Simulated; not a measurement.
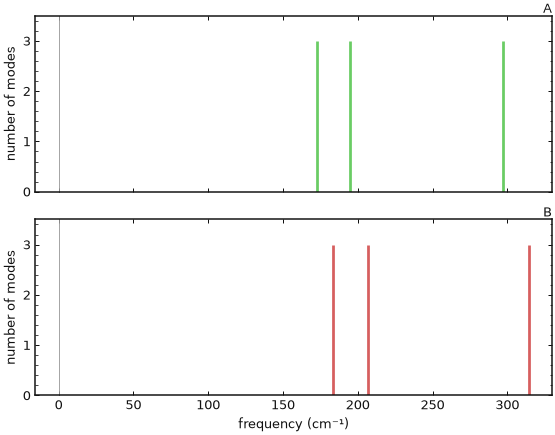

The figure compares two calculations of the zone-centre optical phonon frequencies (the three acoustic modes are left out). The first is for Ni₃Ge, space group Pm-3m (No. 221).

The given structure:
```cif
data_structure
_symmetry_space_group_name_H-M 'P 1'
_symmetry_Int_Tables_number 1
_cell_length_a 3.5270
_cell_length_b 3.5270
_cell_length_c 3.5270
_cell_angle_alpha 90.000
_cell_angle_beta 90.000
_cell_angle_gamma 90.000
_cell_volume 43.87
loop_
_atom_site_label
_atom_site_type_symbol
_atom_site_fract_x
_atom_site_fract_y
_atom_site_fract_z
_atom_site_occupancy
Ni1 Ni 0.50000 0.00000 0.50000 1
Ni2 Ni 0.00000 0.50000 0.50000 1
Ni3 Ni 0.50000 0.50000 0.00000 1
Ge1 Ge 0.00000 0.00000 0.00000 1
```

Computed with an electronic-structure code: harmonic phonon frequencies at the zone centre with atoms at rest in the given cell, without the long-range term of polar modes, the three translations left out, imaginary frequencies are negative; plane waves with PAW datasets, Γ-centred k mesh. Level: PBEsol, no spin polarisation.

- wave cutoff: 420 eV
- k mesh: 12×12×12
- occupations: Fermi–Dirac
- smearing width: 0.15 eV
- pressure: 0 GPa
- phonon method: linear response

In the second, the cell is compressed by 2.6 % in volume, to 10.69 Å³/atom, with shape and atoms relaxed (pressure 6 GPa against 0).

> Which of A and B is the second calculation, and what did the change do?

B. The highest mode rises from 296.9 to 314.2 cm⁻¹ (+5.8 %) and the lowest optical mode rises from 172.9 to 183.6 cm⁻¹ (+6.2 %). The shift of the highest mode amounts to a Grüneisen parameter of 2.17.

For both, limits of the calculation: metal sensitive to the k mesh; no spin polarisation, a magnetic state may lie lower.

Cost: of two timed runs behind this (PBEsol phonon), the shorter needed 2.3 min of wall time and the longer 2.5 min, on 2 threads of Arm Neoverse V1. Launch command: `dft run input.yaml --threads 2 --pin off --max-ram 6144MiB --backend cpu --events-out ev --progress --plain --runs-dir out`. The hosts were shared, and the program was a development build.
